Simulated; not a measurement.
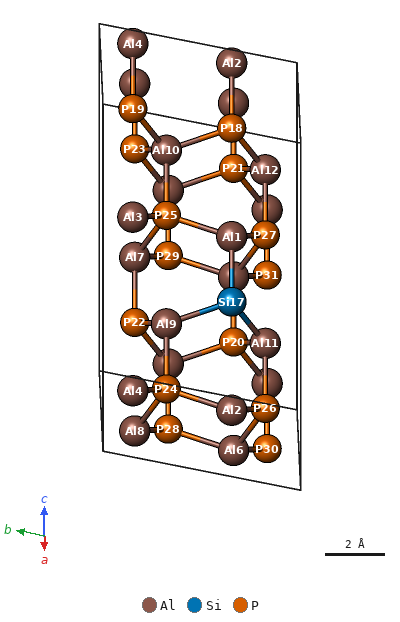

Figure 1. The input geometry (ball-and-stick view of the cell of the calculation, seen at an oblique angle; atoms are numbered from 1 in the order of the input).

Geometry relaxation, with input and output: Al16SiP14 (part 1 of 3)

Al16SiP14 (defect cell, 31 atoms in the cell), computed with DFT PBEsol, scalar-relativistic, plane waves, PAW, no spin polarisation.

The structure derives from a Materials Project entry. It belongs to a series of runs on one base structure; here: Si on a P site beside a P vacancy, charge +0, atoms relaxed. Figures and captions count atoms from 1; the log counts them from 0 in places.

### The program's output
```
Engine: dft, x86_64-unknown-linux-gnu
Pseudopotentials: kind: paw
Pseudopotential: Al, paw, valence charge 3, recommended cutoff 420 eV (normal), Al.paw
Pseudopotential: Si, paw, valence charge 4, recommended cutoff 420 eV (normal), Si.paw
Pseudopotential: P, paw, valence charge 5, recommended cutoff 420 eV (normal), P.paw
Functional definition: PBEsol
  exchange = pbesol_x
  correlation = pbesol_c
Crystal: 31 atoms, lattice volume = 654.996 Å³
Basis set: ecut = 420 eV, 12793 PW (Γ), exchange–correlation on 108×108×180 points (8 copies of the dense FFT grid, shifted against one another)
Bands: 92, of which v1, the nominal top of the filled ones, is band 61 counted from 1 (60 counted from 0)
Symmetry: 2 space group operations
Space group: Cm (ITA 8), of the structure as read, at distance tolerance 8.7e-5 Å
k-points: 6 of 8
Non-local potential: Al, projectors of the file, l = 0: 2, l = 1: 2, l = 2: 1
Non-local potential: Si, projectors of the file, l = 0: 2, l = 1: 2, l = 2: 2
Non-local potential: P, projectors of the file, l = 0: 2, l = 1: 2, l = 2: 2
PAW form: soft (Blöchl's): semilocal exchange-correlation on the pseudo side does not see the compensation charge
PAW frozen core: Al, regenerated for the run's functional, and the local potential with it (the file was generated under x = pbe(κ = 0.804, μ = 0.2195149727645171), c = pbe(β = 0.06672455060314922))
PAW frozen core: Si, regenerated for the run's functional, and the local potential with it (the file was generated under x = pbe(κ = 0.804, μ = 0.2195149727645171), c = pbe(β = 0.06672455060314922))
PAW frozen core: P, regenerated for the run's functional, and the local potential with it (the file was generated under x = pbe(κ = 0.804, μ = 0.2195149727645171), c = pbe(β = 0.06672455060314922))
PAW one-centre angular grid: Al, 110 points (default); XC on 64 Gauss nodes
PAW one-centre angular grid: Si, 110 points (default); XC on 64 Gauss nodes
PAW one-centre angular grid: P, 110 points (default); XC on 64 Gauss nodes
Initial density: superposition of atomic densities (neutral atoms: chi_scale 0, normalization atom), corrected by the library's trained network
Initial wavefunctions: pseudopotential atomic-orbital guess
Functional: x = pbesol(κ = 0.804, μ = 0.12345679012345678), c = pbesol(β = 0.046)
SCF iter   1: F=—  HF=-19386.560488 eV  |F-HF|=—  |Δ(HF+E_count)|=         —  Δρ=2.94e-3  dr2=1.60e-1  ethr=1.77e-3  ⟨swp⟩=8.2  Hψ=2975  notcnv=0  defer=101
preconditioner: auto → Resta (q_TF=auto, 2.062 Å⁻¹)  ε∞=4.9  [insulator: Δε(μ)=0.465 eV  Ē_g=8.099 eV  σ=0.020 eV  W_gap=1.00  n_scr=98 (ndim 8)  ℏωp=16.0 eV  f_vac=0.000  D(μ)=0.00/eV (n_scr^D=0)  ε∞_Penn≈4.9]
SCF iter   2: F=—  HF=-19386.528261 eV  |F-HF|=—  |Δ(HF+E_count)|=   3.22e-2  Δρ=1.45e-3  dr2=3.23e-2  ethr=1.31e-4  ⟨swp⟩=2.7  Hψ=879  notcnv=0  defer=145
SCF iter   3: F=—  HF=-19386.521167 eV  |F-HF|=—  |Δ(HF+E_count)|=   7.09e-3  Δρ=4.22e-4  dr2=2.83e-3  ethr=2.65e-5  ⟨swp⟩=2.5  Hψ=716  notcnv=0  defer=148
SCF iter   4: F=—  HF=-19386.520705 eV  |F-HF|=—  |Δ(HF+E_count)|=   4.62e-4  Δρ=1.03e-4  dr2=2.04e-4  ethr=2.32e-6  ⟨swp⟩=2.5  Hψ=797  notcnv=0  defer=148
SCF iter   5: F=—  HF=-19386.520734 eV  |F-HF|=—  |Δ(HF+E_count)|=   2.95e-5  Δρ=3.65e-5  dr2=1.61e-5  ethr=1.67e-7  ⟨swp⟩=2.5  Hψ=836  notcnv=0  defer=148
SCF iter   6: F=-19386.520741 eV  HF=-19386.520741 eV  |F-HF|=1.23e-7  |Δ(HF+E_count)|=   7.07e-6  Δρ=7.56e-6  dr2=9.66e-7  ethr=8.20e-9  ⟨swp⟩=26.3  Hψ=6649  notcnv=0
SCF 1 converged in 6 iterations: F = -19386.520741 eV  dr2 = 9.66e-7
  greatest PAW one-centre occupation: 0.777 electrons in one spin orbital (limit 2), on the P atom at site 21 (counted from 0), in its partial waves of l = 0
relax step   1: F+E_penalty+E_count = -19386.52074093 eV  Δ(F+E_penalty+E_count) = +0.000e0 eV  max|allowed force component| = 3.033e-1 eV/Å  Δτ_max = 0.0000 Å  (6 SCF iters, dr2 threshold 1.00e-5 eV, accepted)
Initial density: handed on by an earlier stage of this run
Initial wavefunctions: those handed on with the density
iter 1 solved again at ethr=3.41e-5 eV; its pass at ethr=3.10e-3 eV (dr2=4.16e-2 eV) is discarded
SCF iter   1: F=—  HF=-19386.596489 eV  |F-HF|=—  |Δ(HF+E_count)|=         —  Δρ=2.08e-3  dr2=4.23e-2  ethr=3.41e-5  ⟨swp⟩=2.8  Hψ=1914  notcnv=0  defer=149
preconditioner: auto → Resta (q_TF=auto, 2.062 Å⁻¹)  ε∞=4.9  [insulator: Δε(μ)=0.318 eV  Ē_g=8.115 eV  σ=0.020 eV  W_gap=1.00  n_scr=98 (ndim 8)  ℏωp=16.0 eV  f_vac=0.000  D(μ)=0.00/eV (n_scr^D=0)  ε∞_Penn≈4.9]
SCF iter   2: F=—  HF=-19386.589313 eV  |F-HF|=—  |Δ(HF+E_count)|=   7.18e-3  Δρ=1.10e-3  dr2=7.83e-3  ethr=3.41e-5  ⟨swp⟩=3.2  Hψ=611  notcnv=0  defer=149
SCF iter   3: F=—  HF=-19386.587903 eV  |F-HF|=—  |Δ(HF+E_count)|=   1.41e-3  Δρ=2.35e-4  dr2=4.42e-4  ethr=6.42e-6  ⟨swp⟩=2.0  Hψ=643  notcnv=0  defer=149
SCF iter   4: F=—  HF=-19386.587617 eV  |F-HF|=—  |Δ(HF+E_count)|=   2.86e-4  Δρ=4.21e-5  dr2=2.79e-5  ethr=3.62e-7  ⟨swp⟩=2.2  Hψ=778  notcnv=0  defer=149
SCF iter   5: F=-19386.587617 eV  HF=-19386.587618 eV  |F-HF|=1.21e-7  |Δ(HF+E_count)|=   7.93e-7  Δρ=1.47e-5  dr2=2.37e-6  ethr=4.71e-9  ⟨swp⟩=24.8  Hψ=6240  notcnv=0
SCF 2 converged in 5 iterations: F = -19386.587617 eV  dr2 = 2.37e-6
  Residual-converged pass: ⟨swp⟩=1.3  Hψ=578  notcnv=0  max |occ|·‖R‖ = 6.9e-9 eV (tolerance 1.0e-8 eV)  dr2=2.37e-6  dr2_onsite=2.90e-8  max |Δocc| = 1.1e-41
relax step   2: F+E_penalty+E_count = -19386.58761744 eV  Δ(F+E_penalty+E_count) = -6.688e-2 eV  max|allowed force component| = 1.211e-1 eV/Å  Δτ_max = 0.0563 Å  (5 SCF iters, dr2 threshold 5.75e-6 eV, accepted)
SCF iter   1: F=—  HF=-19386.615045 eV  |F-HF|=—  |Δ(HF+E_count)|=         —  Δρ=1.78e-3  dr2=2.79e-2  ethr=2.92e-4  ⟨swp⟩=4.3  Hψ=1175  notcnv=0  defer=151
preconditioner: auto → Resta (q_TF=auto, 2.062 Å⁻¹)  ε∞=4.9  [insulator: Δε(μ)=0.300 eV  Ē_g=8.107 eV  σ=0.020 eV  W_gap=1.00  n_scr=98 (ndim 8)  ℏωp=16.0 eV  f_vac=0.000  D(μ)=0.00/eV (n_scr^D=0)  ε∞_Penn≈4.9]
SCF iter   2: F=—  HF=-19386.610359 eV  |F-HF|=—  |Δ(HF+E_count)|=   4.69e-3  Δρ=9.73e-4  dr2=5.96e-3  ethr=2.29e-5  ⟨swp⟩=2.0  Hψ=797  notcnv=0  defer=151
SCF iter   3: F=—  HF=-19386.609278 eV  |F-HF|=—  |Δ(HF+E_count)|=   1.08e-3  Δρ=1.68e-4  dr2=2.59e-4  ethr=4.89e-6  ⟨swp⟩=2.0  Hψ=633  notcnv=0  defer=151
SCF iter   4: F=—  HF=-19386.608933 eV  |F-HF|=—  |Δ(HF+E_count)|=   3.45e-4  Δρ=3.73e-5  dr2=1.59e-5  ethr=2.13e-7  ⟨swp⟩=2.0  Hψ=697  notcnv=0  defer=151
SCF iter   5: F=—  HF=-19386.608934 eV  |F-HF|=—  |Δ(HF+E_count)|=   9.22e-7  Δρ=1.00e-5  dr2=1.53e-6  ethr=1.30e-8  ⟨swp⟩=3.0  Hψ=838  notcnv=0  defer=151
SCF iter   6: F=-19386.608934 eV  HF=-19386.608934 eV  |F-HF|=7.86e-10  |Δ(HF+E_count)|=   2.24e-7  Δρ=2.61e-6  dr2=8.89e-8  ethr=7.51e-10  ⟨swp⟩=23.2  Hψ=5374  notcnv=0
SCF 3 converged in 6 iterations: F = -19386.608934 eV  dr2 = 8.89e-8
  greatest PAW one-centre occupation: 0.778 electrons in one spin orbital (limit 2), on the P atom at site 21 (counted from 0), in its partial waves of l = 0
relax step   3: F+E_penalty+E_count = -19386.60893434 eV  Δ(F+E_penalty+E_count) = -2.132e-2 eV  max|allowed force component| = 1.119e-1 eV/Å  Δτ_max = 0.0694 Å  (6 SCF iters, dr2 threshold 9.17e-7 eV, accepted)
SCF iter   1: F=—  HF=-19386.636995 eV  |F-HF|=—  |Δ(HF+E_count)|=         —  Δρ=1.90e-3  dr2=3.92e-2  ethr=3.22e-4  ⟨swp⟩=5.0  Hψ=1204  notcnv=0  defer=151
preconditioner: auto → Resta (q_TF=auto, 2.062 Å⁻¹)  ε∞=4.9  [insulator: Δε(μ)=0.318 eV  Ē_g=8.104 eV  σ=0.020 eV  W_gap=1.00  n_scr=98 (ndim 8)  ℏωp=16.0 eV  f_vac=0.000  D(μ)=0.00/eV (n_scr^D=0)  ε∞_Penn≈4.9]
SCF iter   2: F=—  HF=-19386.630236 eV  |F-HF|=—  |Δ(HF+E_count)|=   6.76e-3  Δρ=1.02e-3  dr2=7.16e-3  ethr=3.22e-5  ⟨swp⟩=2.7  Hψ=806  notcnv=0  defer=151
SCF iter   3: F=—  HF=-19386.628950 eV  |F-HF|=—  |Δ(HF+E_count)|=   1.29e-3  Δρ=2.03e-4  dr2=3.33e-4  ethr=5.87e-6  ⟨swp⟩=2.0  Hψ=627  notcnv=0  defer=151
SCF iter   4: F=—  HF=-19386.628656 eV  |F-HF|=—  |Δ(HF+E_count)|=   2.94e-4  Δρ=4.46e-5  dr2=2.26e-5  ethr=2.73e-7  ⟨swp⟩=2.0  Hψ=695  notcnv=0  defer=151
SCF iter   5: F=—  HF=-19386.628657 eV  |F-HF|=—  |Δ(HF+E_count)|=   1.26e-6  Δρ=1.14e-5  dr2=2.35e-6  ethr=1.64e-9  ⟨swp⟩=23.2  Hψ=6156  notcnv=0
SCF iter   6: F=-19386.628657 eV  HF=-19386.628657 eV  |F-HF|=6.13e-9  |Δ(HF+E_count)|=   1.06e-7  Δρ=2.97e-6  dr2=1.20e-7  ethr=1.64e-9  ⟨swp⟩=10.8  Hψ=3414  notcnv=0
SCF 4 converged in 6 iterations: F = -19386.628657 eV  dr2 = 1.20e-7
relax step   4: F+E_penalty+E_count = -19386.62865748 eV  Δ(F+E_penalty+E_count) = -1.972e-2 eV  max|allowed force component| = 1.292e-1 eV/Å  Δτ_max = 0.0818 Å  (6 SCF iters, dr2 threshold 2.00e-6 eV, accepted)
SCF iter   1: F=—  HF=-19386.717771 eV  |F-HF|=—  |Δ(HF+E_count)|=         —  Δρ=4.79e-3  dr2=2.32e-1  ethr=2.18e-3  ⟨swp⟩=5.0  Hψ=1622  notcnv=0  defer=124
preconditioner: auto → Resta (q_TF=auto, 2.062 Å⁻¹)  ε∞=4.9  [insulator: Δε(μ)=0.401 eV  Ē_g=8.080 eV  σ=0.020 eV  W_gap=1.00  n_scr=98 (ndim 8)  ℏωp=16.0 eV  f_vac=0.000  D(μ)=0.00/eV (n_scr^D=0)  ε∞_Penn≈4.9]
SCF iter   2: F=—  HF=-19386.673887 eV  |F-HF|=—  |Δ(HF+E_count)|=   4.39e-2  Δρ=2.60e-3  dr2=4.93e-2  ethr=1.90e-4  ⟨swp⟩=2.7  Hψ=842  notcnv=0  defer=153
SCF iter   3: F=—  HF=-19386.666421 eV  |F-HF|=—  |Δ(HF+E_count)|=   7.47e-3  Δρ=4.08e-4  dr2=1.46e-3  ethr=4.04e-5  ⟨swp⟩=3.0  Hψ=710  notcnv=0  defer=153
SCF iter   4: F=—  HF=-19386.666056 eV  |F-HF|=—  |Δ(HF+E_count)|=   3.65e-4  Δρ=1.15e-4  dr2=1.76e-4  ethr=1.19e-6  ⟨swp⟩=2.5  Hψ=879  notcnv=0  defer=153
SCF iter   5: F=-19386.666059 eV  HF=-19386.666063 eV  |F-HF|=3.49e-6  |Δ(HF+E_count)|=   7.06e-6  Δρ=3.01e-5  dr2=1.35e-5  ethr=1.17e-8  ⟨swp⟩=22.7  Hψ=6236  notcnv=0
SCF 5 converged in 5 iterations: F = -19386.666059 eV  dr2 = 1.35e-5
  Residual-converged pass: ⟨swp⟩=1.0  Hψ=576  notcnv=0  max |occ|·‖R‖ = 6.7e-9 eV (tolerance 1.0e-8 eV)  dr2=1.35e-5  dr2_onsite=2.00e-7  max |Δocc| = 4.0e-67
relax step   5: F+E_penalty+E_count = -19386.66605935 eV  Δ(F+E_penalty+E_count) = -3.740e-2 eV  max|allowed force component| = 2.716e-1 eV/Å  Δτ_max = 0.1940 Å  (5 SCF iters, dr2 threshold 1.43e-5 eV, accepted)
SCF iter   1: F=—  HF=-19386.696713 eV  |F-HF|=—  |Δ(HF+E_count)|=         —  Δρ=1.61e-3  dr2=1.62e-2  ethr=1.50e-4  ⟨swp⟩=4.0  Hψ=1149  notcnv=0  defer=153
preconditioner: auto → Resta (q_TF=auto, 2.062 Å⁻¹)  ε∞=4.9  [insulator: Δε(μ)=0.467 eV  Ē_g=8.088 eV  σ=0.020 eV  W_gap=1.00  n_scr=98 (ndim 8)  ℏωp=16.0 eV  f_vac=0.000  D(μ)=0.00/eV (n_scr^D=0)  ε∞_Penn≈4.9]
SCF iter   2: F=—  HF=-19386.693507 eV  |F-HF|=—  |Δ(HF+E_count)|=   3.21e-3  Δρ=9.00e-4  dr2=4.70e-3  ethr=1.33e-5  ⟨swp⟩=2.0  Hψ=827  notcnv=0  defer=153
SCF iter   3: F=—  HF=-19386.692717 eV  |F-HF|=—  |Δ(HF+E_count)|=   7.90e-4  Δρ=8.37e-5  dr2=5.11e-5  ethr=3.85e-6  ⟨swp⟩=2.0  Hψ=652  notcnv=0  defer=153
SCF iter   4: F=-19386.692719 eV  HF=-19386.692719 eV  |F-HF|=2.66e-7  |Δ(HF+E_count)|=   2.27e-6  Δρ=2.57e-5  dr2=5.66e-6  ethr=4.19e-8  ⟨swp⟩=23.5  Hψ=6677  notcnv=0
SCF 6 converged in 4 iterations: F = -19386.692719 eV  dr2 = 5.66e-6
relax step   6: F+E_penalty+E_count = -19386.69271917 eV  Δ(F+E_penalty+E_count) = -2.666e-2 eV  max|allowed force component| = 2.334e-1 eV/Å  Δτ_max = 0.0615 Å  (4 SCF iters, dr2 threshold 7.38e-5 eV, accepted)
SCF iter   1: F=—  HF=-19386.725546 eV  |F-HF|=—  |Δ(HF+E_count)|=         —  Δρ=2.45e-3  dr2=4.11e-2  ethr=3.46e-4  ⟨swp⟩=5.2  Hψ=1258  notcnv=0  defer=151
preconditioner: auto → Resta (q_TF=auto, 2.062 Å⁻¹)  ε∞=4.9  [insulator: Δε(μ)=0.562 eV  Ē_g=8.100 eV  σ=0.020 eV  W_gap=1.00  n_scr=98 (ndim 8)  ℏωp=16.0 eV  f_vac=0.000  D(μ)=0.00/eV (n_scr^D=0)  ε∞_Penn≈4.9]
SCF iter   2: F=—  HF=-19386.717890 eV  |F-HF|=—  |Δ(HF+E_count)|=   7.66e-3  Δρ=1.38e-3  dr2=1.16e-2  ethr=3.37e-5  ⟨swp⟩=2.0  Hψ=881  notcnv=0  defer=151
SCF iter   3: F=—  HF=-19386.716113 eV  |F-HF|=—  |Δ(HF+E_count)|=   1.78e-3  Δρ=1.57e-4  dr2=2.34e-4  ethr=9.47e-6  ⟨swp⟩=2.2  Hψ=692  notcnv=0  defer=151
SCF iter   4: F=-19386.716079 eV  HF=-19386.716092 eV  |F-HF|=1.35e-5  |Δ(HF+E_count)|=   2.05e-5  Δρ=4.75e-5  dr2=2.92e-5  ethr=3.30e-8  ⟨swp⟩=21.8  Hψ=6213  notcnv=0
SCF 7 converged in 4 iterations: F = -19386.716079 eV  dr2 = 2.92e-5
relax step   7: F+E_penalty+E_count = -19386.71607878 eV  Δ(F+E_penalty+E_count) = -2.336e-2 eV  max|allowed force component| = 1.028e-1 eV/Å  Δτ_max = 0.0863 Å  (4 SCF iters, dr2 threshold 4.02e-5 eV, accepted)
SCF iter   1: F=—  HF=-19386.719043 eV  |F-HF|=—  |Δ(HF+E_count)|=         —  Δρ=7.70e-4  dr2=4.52e-3  ethr=2.98e-5  ⟨swp⟩=4.0  Hψ=1155  notcnv=0  defer=151
preconditioner: auto → Resta (q_TF=auto, 2.062 Å⁻¹)  ε∞=4.9  [insulator: Δε(μ)=0.594 eV  Ē_g=8.095 eV  σ=0.020 eV  W_gap=1.00  n_scr=98 (ndim 8)  ℏωp=16.0 eV  f_vac=0.000  D(μ)=0.00/eV (n_scr^D=0)  ε∞_Penn≈4.9]
SCF iter   2: F=—  HF=-19386.718211 eV  |F-HF|=—  |Δ(HF+E_count)|=   8.32e-4  Δρ=4.18e-4  dr2=1.08e-3  ethr=3.70e-6  ⟨swp⟩=2.0  Hψ=824  notcnv=0  defer=151
SCF iter   3: F=—  HF=-19386.717792 eV  |F-HF|=—  |Δ(HF+E_count)|=   4.19e-4  Δρ=5.62e-5  dr2=2.68e-5  ethr=8.83e-7  ⟨swp⟩=2.0  Hψ=683  notcnv=0  defer=151
SCF iter   4: F=—  HF=-19386.717790 eV  |F-HF|=—  |Δ(HF+E_count)|=   1.39e-6  Δρ=1.48e-5  dr2=3.99e-6  ethr=2.20e-8  ⟨swp⟩=3.3  Hψ=815  notcnv=0  defer=151
SCF iter   5: F=-19386.717790 eV  HF=-19386.717790 eV  |F-HF|=6.80e-8  |Δ(HF+E_count)|=   1.52e-7  Δρ=4.37e-6  dr2=2.72e-7  ethr=1.68e-9  ⟨swp⟩=20.8  Hψ=5206  notcnv=0
SCF 8 converged in 5 iterations: F = -19386.717790 eV  dr2 = 2.72e-7
relax step   8: F+E_penalty+E_count = -19386.71779026 eV  Δ(F+E_penalty+E_count) = -1.711e-3 eV  max|allowed force component| = 4.119e-2 eV/Å  Δτ_max = 0.0297 Å  (5 SCF iters, dr2 threshold 2.05e-6 eV, accepted)
```

Cost: a run of the PBEsol relaxation behind this (31 atoms in its input) took 63 s of wall time on 4 threads of Intel Xeon Platinum 8259CL (Skylake/Cascade Lake), with a peak memory of 1.9 GiB. Launch command: `dft run input.yaml --threads 4 --pin off --max-ram 8192MiB --backend cpu --events-out ev --progress --plain --runs-dir out`. The host was shared with other jobs. The program was a development build.
